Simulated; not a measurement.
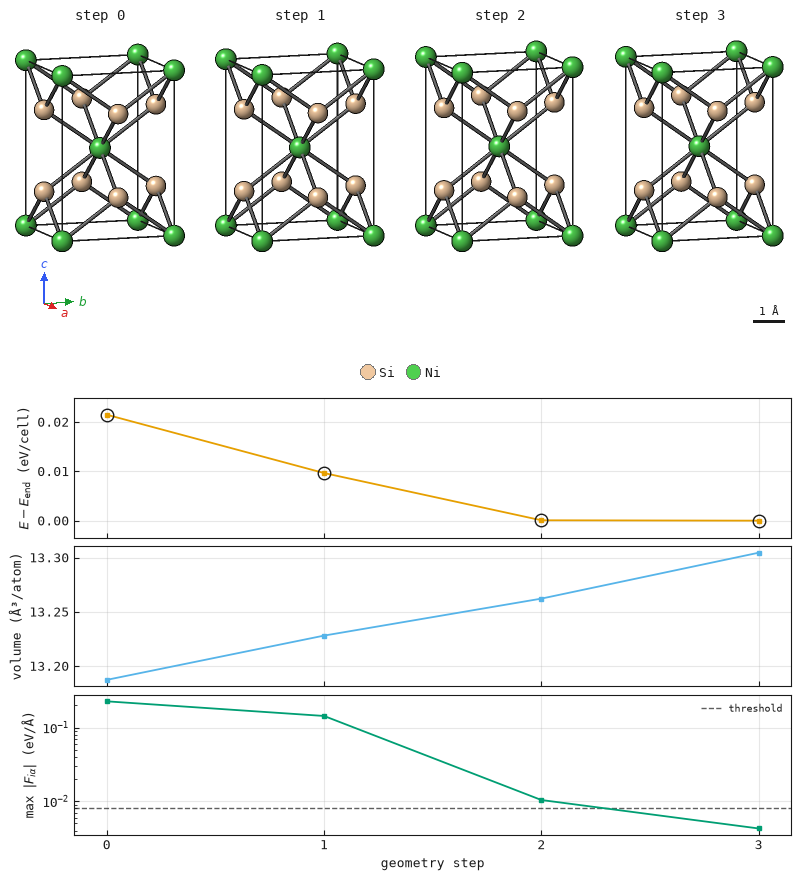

Frames of a relaxation of a crystal of Si₂Ni (set up in Immm), marked on the history of the run. The picture is a ball-and-stick view of the cell of the calculation, seen slightly off an axis.

Case: uniaxial strain along a of -4.0 %; b, c and atoms relaxed.

Theory: DFT PBE, scalar-relativistic, plane waves, PAW. Settings: plane-wave cutoff 420 eV; k-point mesh 10 × 10 × 8; occupations gaussian; smearing width 0.1 eV; no spin polarisation; cell relaxed at fixed a, angles; force threshold 0.008 eV/Å; at most 40 steps.

> Describe the path.

The run was cut off at its time limit before it had confirmed the relaxation, so the last structure need not be the relaxed one. The largest moves relative to the cell, 0.015 Å, are those of Si atoms. Ni stays in place. Cell: a unchanged at 3.697 Å, b 3.890 → 3.846 Å (−1.1 %), c 5.501 → 5.614 Å (+2.0 %). Volume +0.9 %. Some distances before and after: Ni–Si 2.313 → 2.340 Å, Ni–Si 2.373 → 2.362 Å. The space group stays Immm (No. 71). Over 3 geometry steps the energy falls by 21.5 meV per cell of the calculation. Largest force component: 0.23 eV/Å at the start, 0.0043 eV/Å at the end. Pressure: 3.26 GPa at the start and 1.74 GPa at the end. The run took 4.7 min on 1 thread of Arm Neoverse N1 (shared host), peak memory 0.65 GiB. From step 0 to 1: volume +0.3 %, energy −11.8 meV per cell of the calculation. From step 1 to 2: volume +0.3 %, energy −9.6 meV per cell of the calculation. From step 2 to 3: volume +0.3 %, energy −0.1 meV per cell of the calculation.

| step | E − E(0), meV/atom | largest force component, eV/Å | pressure, GPa | volume, Å³/atom |
| --- | --- | --- | --- | --- |
| 0 | 0.00 | 0.2271 | 3.26 | 13.187 |
| 1 | -1.97 | 0.1438 | 2.70 | 13.228 |
| 2 | -3.56 | 0.0104 | 2.22 | 13.262 |
| 3 | -3.58 | 0.0043 | 1.74 | 13.304 |
